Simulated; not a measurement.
The cell of KAgSe (P4/nmm). Origin of the cell: coordinates from a relaxation at fixed volume with DFT r2SCAN, scalar-relativistic, plane waves, PAW.

Space group P4/nmm:1 (No. 129). a = 4.552 Å, b = 4.552 Å, c = 7.770 Å, α = 90.00°, β = 90.00°, γ = 90.00°
| atom | site | symmetry | x | y | z |
| --- | --- | --- | --- | --- | --- |
| K | 2c | 4mm | 0.0000 | 0.5000 | 0.6646 |
| Ag | 2a | -4m2 | 0.0000 | 0.0000 | 0.0000 |
| Se | 2c | 4mm | 0.0000 | 0.5000 | 0.2139 |

At each point the valence sum V of an Ag+ ion is computed from the anions within 5 Å (s = exp((R0 − d)/b), R0 fitted to published crystal structures with b = 0.37 Å; R0: Ag+–Se 2.187 Å). Points too close to the other cations are excluded (2.5 Å from K). The other Ag+ ions are ignored. This is an empirical screen for pathways, not an energy calculation.

**Along which directions could Ag+ move by this screen (counting the regions that come within 0.6 Å of a Ag site)?**

From a mismatch of about 0.25 v.u. the regions form a two-dimensional network in layers parallel to (001). No third dimension opens below 0.7 v.u. These are grid estimates, good to about 0.1 v.u.

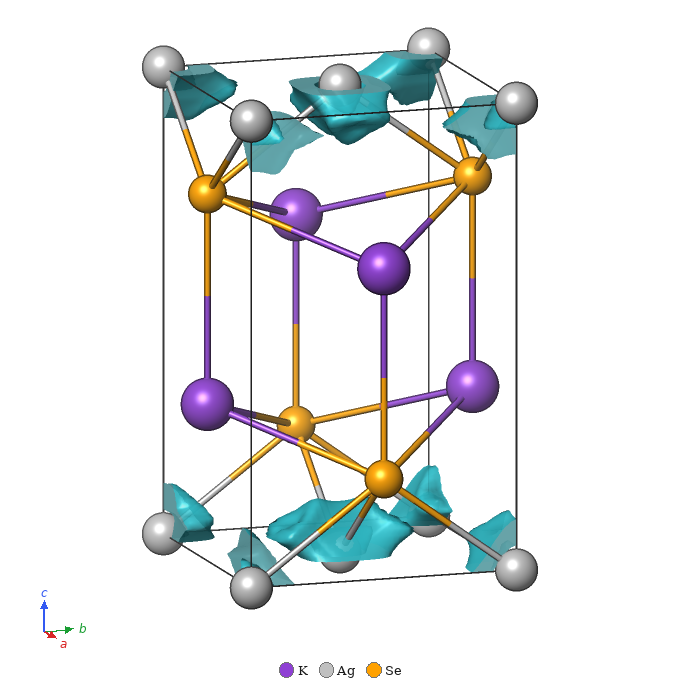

Bond-valence mismatch map for Ag+ in KAgSe in space group P4/nmm: the teal surface encloses the points where |V − 1| < 0.15 v.u. (1×1×1 cells, view slightly off an axis). Pale faces close the region where the drawn box cuts it.

**What is the valence sum at the Ag sites themselves?**

0.73 v.u., against the formal 1.

Cost: the r2SCAN fixed-volume relaxation behind this (6 atoms in its input) took 1.8 min of wall time on one thread of Arm Neoverse V2. Command: `dft run input.yaml --threads 1 --pin off --max-ram 2560MiB --backend cpu --events-out ev --progress --plain --runs-dir out`. The host was shared with other jobs. The program was a development build.
